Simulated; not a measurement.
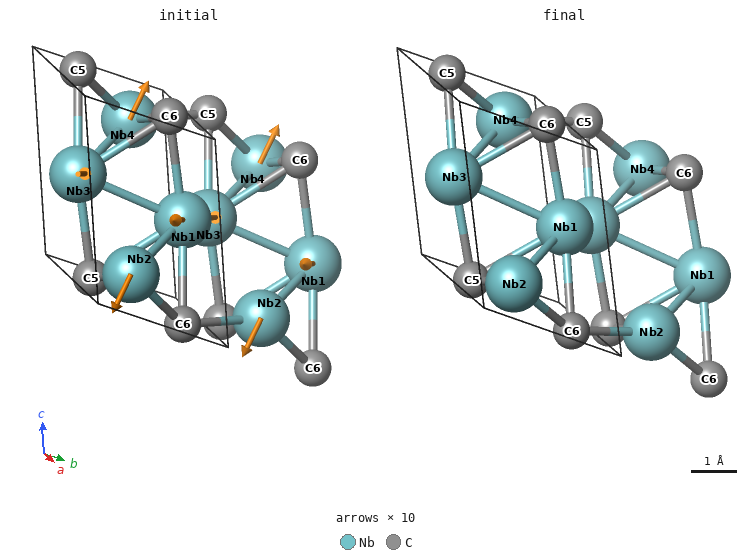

The structure of a crystal of Nb2C (a generated structure, set up in I4/mcm) (coarse preliminary run) before (left) and after (right) a relaxation, at one scale. The orange arrows give the displacements (the part carried along by the change of the cell is left out), magnified 10 times.

Style: ball-and-stick. Shown: the cell of the calculation, repeated 1 × 2 × 1 with one cell outlined, slightly off an axis.

Case: Si → C, Ta → Nb on all its sites, cell and atoms relaxed.

Theory: DFT r2SCAN, scalar-relativistic, plane waves, PAW. Settings: plane-wave cutoff 500 eV; k-point mesh 6 × 6 × 6; occupations gaussian; smearing width 0.1 eV; no spin polarisation; cell and atoms relaxed; force threshold 0.05 eV/Å; at most 60 steps.

> Describe what moved and what it gained.

The energy falls by 130 meV per atom in 4 accepted moves (5 points after the start). Largest force component: 1.4 eV/Å at the start, 0.005 eV/Å at the end. Pressure: 3.76 GPa at the start and 0.08 GPa at the end. The SCF was repeated once at an unchanged geometry on a basis and grid sized afresh for the cell, which shifted the energy by 0.3 meV per atom at most. The largest moves relative to the cell, 0.098 Å, are those of Nb1, Nb2, Nb3 and Nb4. Nb1 goes along [1 −1 0]. C stays in place. The drawn cell changes as follows: a = b = c 4.676 → 4.668 Å (−0.2 %), α 104.5° → 107.5°, β 104.5° → 107.5°, γ 119.9° → 113.4°; the volume changes by +1.7 %. Among the contacts that change: Nb1–Nb2 2.999 → 3.217 Å, Nb1–Nb2 (another image) 3.028 → 2.876 Å, Nb1–Nb3 2.648 → 2.749 Å, Nb1–Nb3 (another image) 2.728 → 2.810 Å. The space group stays I4/mcm (No. 140).

The r2SCAN cell relaxation behind this (6 atoms in its input) took 2.5 min (wall time) on one thread of Intel Xeon at 2.5 GHz (Skylake/Cascade Lake), with a peak memory of 0.63 GiB. The command was `dft run input.yaml --threads 1 --pin off --max-ram 2560MiB --backend cpu --events-out ev --progress --plain --runs-dir out`. The host was shared, so the time is rough. The program was a development build.
